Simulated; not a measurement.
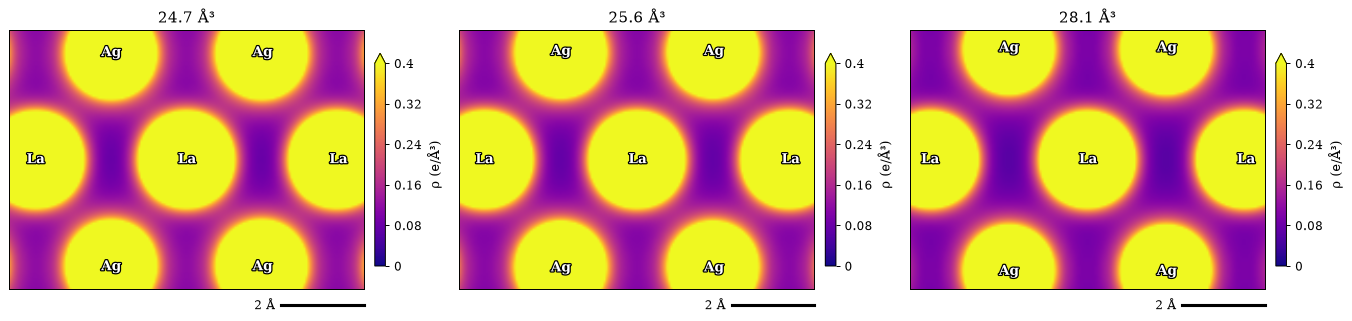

LaAg. The valence electron density of cells scaled evenly to different volumes (given per atom above each panel), on the (11̄0) plane of each (indices in the axes of the cell below), at one length scale and on one colour scale.

Computed with DFT PBE, scalar-relativistic, plane waves, PAW.

The largest cell:

```cif
data_structure
_symmetry_space_group_name_H-M 'P 1'
_symmetry_Int_Tables_number 1
_cell_length_a 3.9543
_cell_length_b 3.9543
_cell_length_c 3.9543
_cell_angle_alpha 90.000
_cell_angle_beta 90.000
_cell_angle_gamma 90.000
_cell_volume 61.83
loop_
_atom_site_label
_atom_site_type_symbol
_atom_site_fract_x
_atom_site_fract_y
_atom_site_fract_z
_atom_site_occupancy
La1 La 0.50000 0.50000 0.50000 1
Ag1 Ag 0.00000 0.00000 0.00000 1
```

| volume (Å³/atom) | La–Ag contact in the plane (Å) | ρ at its midpoint (e/Å³) | pressure (GPa) | 
| --- | --- | --- | --- |
| 24.73 | 3.179 | 0.177 | 8.5 | 
| 25.58 | 3.215 | 0.167 | 5.9 | 
| 26.58 | 3.256 | ? | ? | 
| 28.11 | 3.317 | 0.143 | 0.0 | 
| 30.92 | 3.425 | 0.122 | −4.0 | 

> What values belong in the row with question marks?

Over the known rows ln ρ falls by 1.51 per Å of La–Ag distance (a least-squares line), which gives 0.157 e/Å³ at 3.256 Å; the calculation gives 0.157 e/Å³. For the pressure, a straight line in volume between the neighbouring rows gives 3.6 GPa; the calculation gives 3.2, lower because pressure rises ever faster on compression.

Wall time of the runs with 2 atoms in the input: PBE single point (4 runs), 12 to 15 s each; PBE cell relaxation, 60 s. They ran on one thread of Arm Neoverse N1. Launch command: `dft run input.yaml --threads 1 --pin off --max-ram 2560MiB --backend cpu --events-out ev --progress --plain --runs-dir out`. This isn't a like-for-like benchmark. The hosts were shared, and the program was a development build.
